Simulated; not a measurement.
SnO$_{2}$ (slab)

Input

```
crystal:
  lattice:
    - [3.2120647285, 0.0, 0.0]
    - [0.0, 6.7443703666, 0.0]
    - [0.0, 0.0, 20.9852728198]
  atoms:
    - { symbol: O, position: [0.0, 0.0, 0.3573934952] }
    - { symbol: Sn, position: [0.0, 0.5, 0.4196535301] }
    - { symbol: Sn, position: [0.5, 0.0, 0.4196535301] }
    - { symbol: O, position: [0.5, 0.3062763835, 0.4196535301] }
    - { symbol: O, position: [0.5, 0.6937236165, 0.4196535301] }
    - { symbol: O, position: [0.0, 0.0, 0.481913565] }
    - { symbol: O, position: [0.0, 0.5, 0.518086435] }
    - { symbol: Sn, position: [0.0, 0.0, 0.5803464699] }
    - { symbol: Sn, position: [0.5, 0.5, 0.5803464699] }
    - { symbol: O, position: [0.5, 0.8062763835, 0.5803464699] }
    - { symbol: O, position: [0.5, 0.1937236165, 0.5803464699] }
    - { symbol: O, position: [0.0, 0.5, 0.6426065048] }
basis:
  ecutwfc: 420
kpoints:
  mp_grid: { grid: [8, 4, 1] }
hamiltonian:
  xc: pbesol
scf:
  occupations: { method: gaussian, width: 0.05 }
output:
  forces: true
  eigenvalues: true
  write_density: true
  write_potential: true
  elf: true
  volumetric_format: npy
relax:
  adjacent_minimum: "off"
  f_tol: 0.02
  max_steps: 60
efield:
  axis: 3
  dipole_correction: true
```

Run with:

```sh
dft run input.yaml --threads 1 --pin off --max-ram 2560MiB --backend cpu --events-out ev --progress --plain --runs-dir out
```

The fields are those of the relaxed geometry.

All numbers below come from DFT PBEsol, scalar-relativistic, plane waves, PAW.

The density is the valence pseudo-density of a PAW calculation; it isn't the true density close to the nuclei.

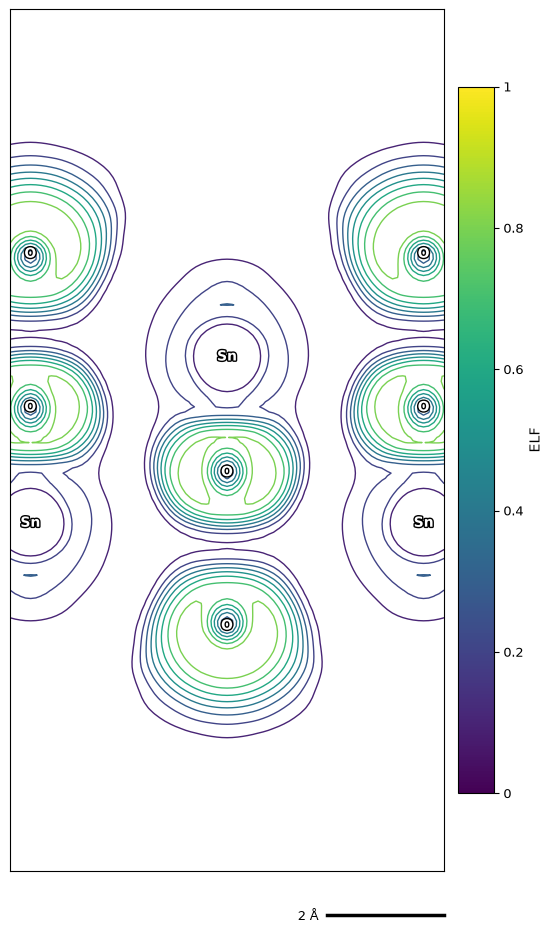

Figure 1. Electron localisation function on the (100) plane of the calculation cell, a cut from vacuum to vacuum.

What do the fields say about this system?

Answer.
- The section cuts through O and Sn sites.
- Sn–O (1.98 Å): the ELF peaks at about 0.80 in the valence shell of O, 0.6 Å from its nucleus, and is about 0.30 at the midpoint; no shared electron pair shows on this line.
- The ELF also peaks beside O, away from the bonds: lone-pair regions.

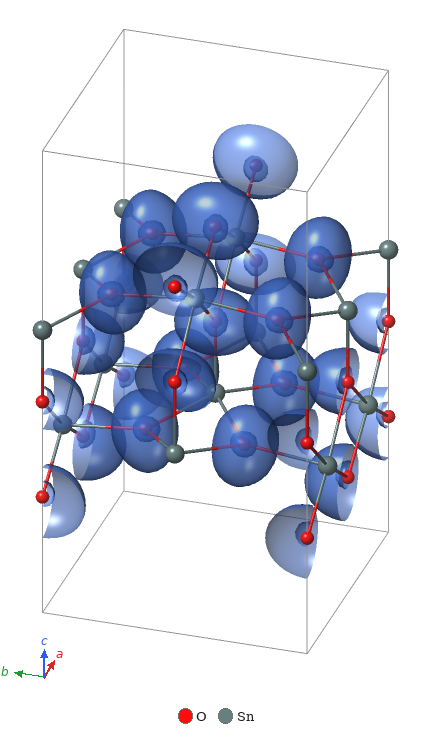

Figure 2. Isosurface of the ELF at 0.65 (blue), seen at an oblique angle. Only the valence region is drawn (cores and ρ < 0.01 e/Å³ removed). Sticks mark near contacts.

Where are the electrons localised?

Answer. The ELF exceeds this value in eight regions wrapped around O (the valence shell of each), counted in one cell of 12 atoms. Counts are for one cell; the picture repeats the cell along the surface. Along the contacts the grid gives the following. Sn–O (2.07 Å): the ELF peaks at about 0.80 in the valence shell of O, 0.6 Å from its nucleus, and is about 0.25 at the midpoint (no shared electron pair shows on this line).

Metal or insulator at this level of theory?

Answer. It is gapped, with a Kohn–Sham gap of 1.2 eV at the computed k-points, an upper bound to the gap of this method.

Cost: the PBEsol relaxation behind this (12 atoms in its input) needed 2.5 min of wall time on one thread of Intel Xeon 6975P-C (Granite Rapids), with a peak memory of 0.79 GiB. The host was shared with other jobs. The program was a development build.
